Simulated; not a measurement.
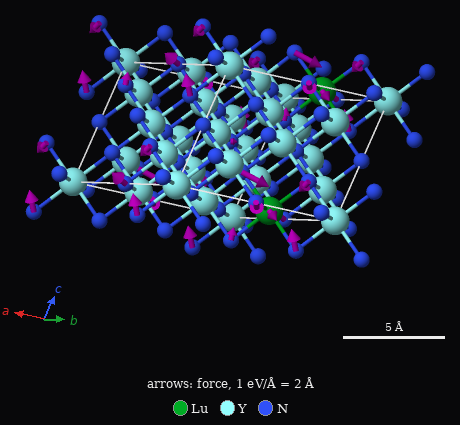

Starting geometry of a defect cell of composition Y$_{15}$LuN$_{16}$ with the computed forces as purple arrows. Style: ball-and-stick. Shown: the cell of the calculation, from a free direction.

Theory: DFT PBE, scalar-relativistic, plane waves, PAW.

Input
```yaml
crystal:
  lattice:
    - [4.9057843367, -4.9057843367, 4.9057843367]
    - [-4.9057843367, 4.9057843367, 4.9057843367]
    - [-4.9057843367, -4.9057843367, -4.9057843367]
  atoms:
    - { symbol: Lu, position: [0.2520011707, 0.747802373, 0.0017974791] }
    - { symbol: "Y", position: [0.5, 0.75, 0.75] }
    - { symbol: "Y", position: [0.75, 0.75, 0.5] }
    - { symbol: "Y", position: [0.0, 0.0, 1.0] }
    - { symbol: "Y", position: [0.25, 0.0, 0.75] }
    - { symbol: "Y", position: [0.0, 0.75, 0.25] }
    - { symbol: "Y", position: [0.75, 0.25, 0.0] }
    - { symbol: "Y", position: [0.5, 0.0, 0.5] }
    - { symbol: "Y", position: [0.75, 0.0, 0.25] }
    - { symbol: "Y", position: [0.0, 0.25, 0.75] }
    - { symbol: "Y", position: [0.5, 0.5, 0.0] }
    - { symbol: "Y", position: [0.25, 0.25, 0.5] }
    - { symbol: "Y", position: [0.75, 0.5, 0.75] }
    - { symbol: "Y", position: [0.5, 0.25, 0.25] }
    - { symbol: "Y", position: [0.0, 0.5, 0.5] }
    - { symbol: "Y", position: [0.25, 0.5, 0.25] }
    - { symbol: "N", position: [0.2530600544, 0.0034693845, 0.2516589678] }
    - { symbol: "N", position: [0.5043284015, 0.0061841452, 0.00317036] }
    - { symbol: "N", position: [0.75, 0.0, 0.75] }
    - { symbol: "N", position: [0.0, 0.25, 0.25] }
    - { symbol: "N", position: [0.25, 0.25, 0.0] }
    - { symbol: "N", position: [0.0, 0.0, 0.5] }
    - { symbol: "N", position: [0.75, 0.5, 0.25] }
    - { symbol: "N", position: [0.5, 0.25, 0.75] }
    - { symbol: "N", position: [0.75, 0.25, 0.5] }
    - { symbol: "N", position: [-0.003994867, 0.4998166546, -0.0010668417] }
    - { symbol: "N", position: [0.5059958637, 0.7470674486, 0.2492037583] }
    - { symbol: "N", position: [0.2475875582, 0.5015002859, 0.7493564854] }
    - { symbol: "N", position: [0.75, 0.75, 0.0] }
    - { symbol: "N", position: [0.5, 0.5, 0.5] }
    - { symbol: "N", position: [-0.0052875337, 0.7430579819, 0.7446590533] }
    - { symbol: "N", position: [0.25, 0.75, 0.5] }
basis:
  ecutwfc: 420
  xc_grid: 2
kpoints:
  mp_grid: { grid: [3, 3, 3], shift: [0.0, 0.0, 0.0] }
hamiltonian:
  xc: pbe
scf:
  occupations: { method: gaussian, width: 0.05 }
output:
  forces: true
  stress: false
  eigenvalues: true
  write_density: true
  write_potential: true
  elf: true
  volumetric_format: npy
relax:
  adjacent_minimum: "off"
  f_tol: 0.03
  max_steps: 40
```

Command:
```bash
dft run input.yaml --threads 8 --pin off --max-ram 14336MiB --backend cpu --events-out ev --progress --plain --runs-dir out
```

Question: Is this structure relaxed? If not, where do the atoms go?

Answer: It isn't relaxed: the largest force vector, on N27, is 0.78 eV/Å. The atoms end up moving mostly along the starting forces (cosine between the two patterns 0.93). After 1 accepted move (2 points after the start) the energy has fallen by 0.102 eV per cell of the calculation. The largest force component goes from 0.68 to 0.016 eV/Å. The line search rejected the trial step at point 1 of the run, counted from 0. N27 moves most: 0.078 Å along [−3 1 −1]. By element the largest moves are N 0.078 Å, Lu 0.031 Å, Y 0.009 Å. The cell doesn't change. Near-neighbour distances that change, for instance: Lu1–N18 2.499 → 2.434 Å, Y3–N27 2.414 → 2.476 Å, Y7–N18 2.417 → 2.472 Å, Y8–N27 2.501 → 2.454 Å. Among the angles between lasting bonds that change: N18–Y9–N27 91.8° → 89.2°, N26–Y16–N27 91.3° → 89.1°. Cost: 100 s on 8 threads of Arm Neoverse V1, with other jobs on the host, peak memory 3.4 GiB.

Limits of the set-up: the periodic images lie only 8.5 Å apart, so the values are limited by the cell's size.
